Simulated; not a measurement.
Input

```
crystal:
  lattice:
    - [0.0, -2.82685, -2.82685]
    - [2.82685, 0.0, -2.82685]
    - [2.82685, -2.82685, 0.0]
  atoms:
    - { symbol: As, position: [0.5, 0.5, 0.5] }
    - { symbol: Ga, position: [0.75, 0.75, 0.75] }
basis:
  ecutwfc: 500
kpoints:
  mp_grid: { grid: [8, 8, 8] }
hamiltonian:
  xc: r2scan
scf:
  occupations: { method: gaussian, width: 0.02 }
output:
  forces: true
  stress: true
  eigenvalues: true
  write_density: true
  write_potential: true
  elf: true
  volumetric_format: npy
relax:
  adjacent_minimum: "off"
  f_tol: 0.005
  max_steps: 80
  cell: { stress_tol: 0.05 }
```

Launched as:

```sh
dft run input.yaml --threads 2 --pin off --max-ram 5120MiB --backend cpu --events-out ev --progress --plain --runs-dir out
```

Below, planes, directions and counts refer to the conventional cell (a = 5.67 Å, b = 5.67 Å, c = 5.67 Å, α = 90.00°, β = 90.00°, γ = 90.00°).

The fields are those of the run's last geometry, not of the input's.

Space group F-43m.

Method: DFT r2SCAN, scalar-relativistic, plane waves, PAW.

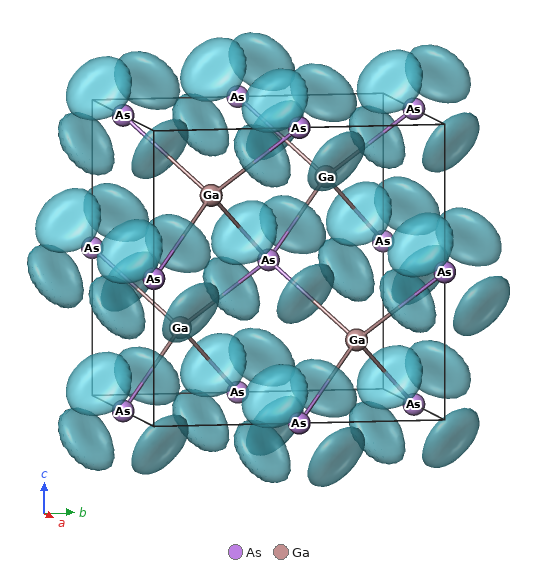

GaAs. Isosurface of the electron localisation function at 0.7 (cyan), seen slightly off an axis. Core shells and regions of very low density are left out. Sticks mark near contacts.

In a PAW calculation such maps are meaningful between the atoms, not at the nuclei.

### Identify the bonds, lone pairs and shells in this picture.

The ELF exceeds this value in 16 regions between bonded As–Ga atoms (shared pairs), counted in one cell of 8 atoms. Regions shared between cells count once.

Values along some short contacts:
Ga–As (2.45 Å): the ELF peaks at about 0.80 between the atoms; a shared electron pair.

### Does the calculation give a band gap?

It is gapped, with a Kohn–Sham gap of 0.96 eV on the k-point mesh, an upper bound to the gap of this method.

Cost: a run of the r2SCAN cell relaxation behind this (2 atoms in its input) took 14 s of wall time on 2 threads of Intel Xeon Platinum 8259CL (Skylake/Cascade Lake), with a peak memory of 0.55 GiB. The host was shared, so the time is rough. The program was a development build.
